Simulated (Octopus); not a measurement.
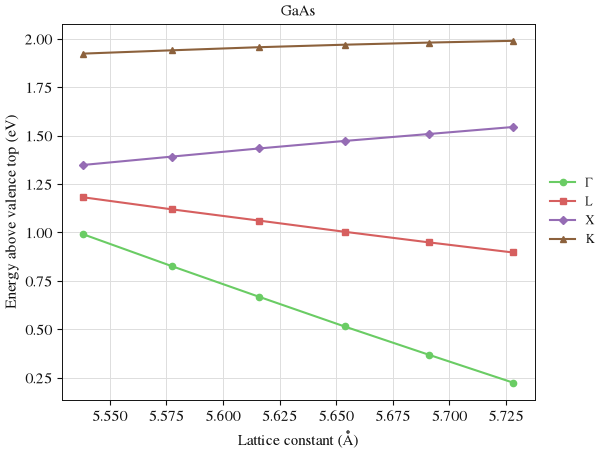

Lowest conduction level at each named k point, counted from the valence-band top at Γ.

System: zincblende GaAs, space group F-43m (No. 216), 2 atoms in the primitive cell. The cell is scaled uniformly. Octopus 16.4; PBE, pseudodojo_pbe (PseudoDojo 0.5, PBE), no spin polarisation, no spin-orbit coupling, 8×8×8 k mesh.

How does each level move from a = 5.538 Å to a = 5.728 Å?

Answer. Γ falls by 0.77 eV, L falls by 0.28 eV, X rises by 0.19 eV and K rises by 0.07 eV.

Which of these conduction levels is lowest, and does that change?

Answer. The lowest is the one at Γ, over the whole range, so among these points the gap stays direct.

What are the deformation potentials dE/d ln V?

Answer. Straight lines against ln V have slopes of −7.6 eV at Γ, −2.8 eV at L, +1.9 eV at X and +0.7 eV at K.

The values:
| cell | Γ (eV) | L (eV) | X (eV) | K (eV) |
| --- | --- | --- | --- | --- |
| a = 5.538 Å | 0.99 | 1.18 | 1.35 | 1.92 |
| a = 5.577 Å | 0.83 | 1.12 | 1.39 | 1.94 |
| a = 5.616 Å | 0.67 | 1.06 | 1.43 | 1.96 |
| a = 5.654 Å | 0.51 | 1.00 | 1.47 | 1.97 |
| a = 5.691 Å | 0.37 | 0.95 | 1.51 | 1.98 |
| a = 5.728 Å | 0.22 | 0.90 | 1.54 | 1.99 |

Spin-orbit coupling is left out, which matters for As. LDA, GGA and most meta-GGA functionals understate gaps.

Wall times with 2 atoms in the input: PBE single point, 5.5 min; PBE equation of state (5 runs), 5.8 to 6.6 min each. They ran on one thread of Arm Neoverse V1. Launch command: `OMP_NUM_THREADS=1 octopus > out.log`. This isn't a like-for-like benchmark. The hosts were shared with other jobs, which can slow a run.
